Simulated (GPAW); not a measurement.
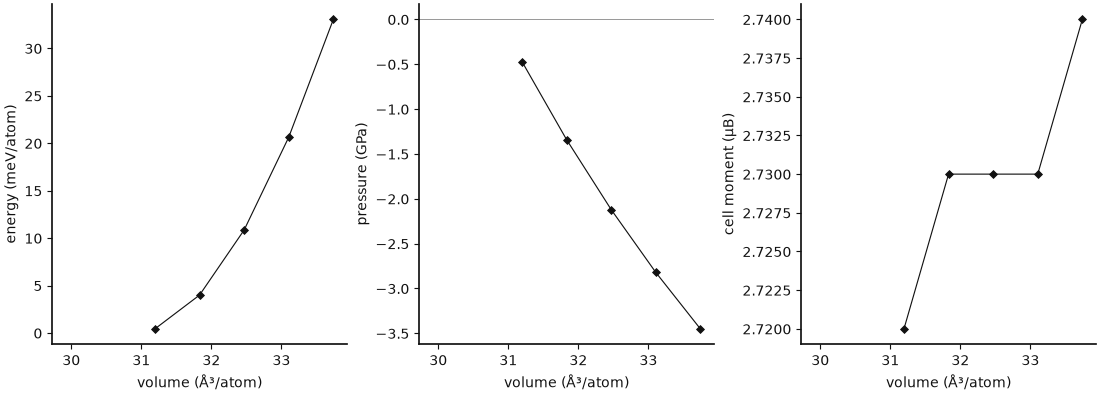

The plot gives the computed energy, pressure and cell moment against volume for PrBi, space group P4/mmm (No. 123).

Starting cell:
```
CELL_PARAMETERS angstrom
4.27775 0.00000 0.00000
0.00000 4.27775 0.00000
0.00000 0.00000 3.47902
ATOMIC_POSITIONS crystal
Bi 0.00000 0.00000 0.00000
Pr 0.50000 0.50000 0.50000
```

Computed with GPAW 26.7.0: PAW DFT in plane waves, on a grid or in atomic orbitals, collinear spins; energies at scaled volumes of the given cell, shape and fractions fixed, counted from the fit's minimum, third-order Birch-Murnaghan fit. Level: PBE, collinear spin.

k mesh 6×6×8; occupations Fermi–Dirac; smearing width 0.05 eV; potentials GPAW PAW data sets (gpaw data 1.2.1); wave cutoff 800 eV; program settings basis pw.

The points at volume 29.92 Å³/atom and 30.56 Å³/atom are left out of the plot. What values does the calculation give there?

| volume (Å³/atom) | energy (meV/atom) | pressure (GPa) | cell moment (μB) |
| --- | --- | --- | --- |
| 29.92 | 4.68 | 1.57 | 2.70 |
| 30.56 | 0.53 | 0.49 | 2.71 |

Keep in mind: compensation charges of f shells cut short; may lie on a higher state; spin-orbit coupling left out, heavy elements; shape and atomic fractions are frozen while scaling, which makes layered, chain and framework solids too stiff.

Cost: the PBE equation of state behind this (2 atoms in its input) took 27 min on one thread of Intel Xeon Platinum 8488C (Sapphire Rapids). The host was shared with other jobs, which can slow a run.
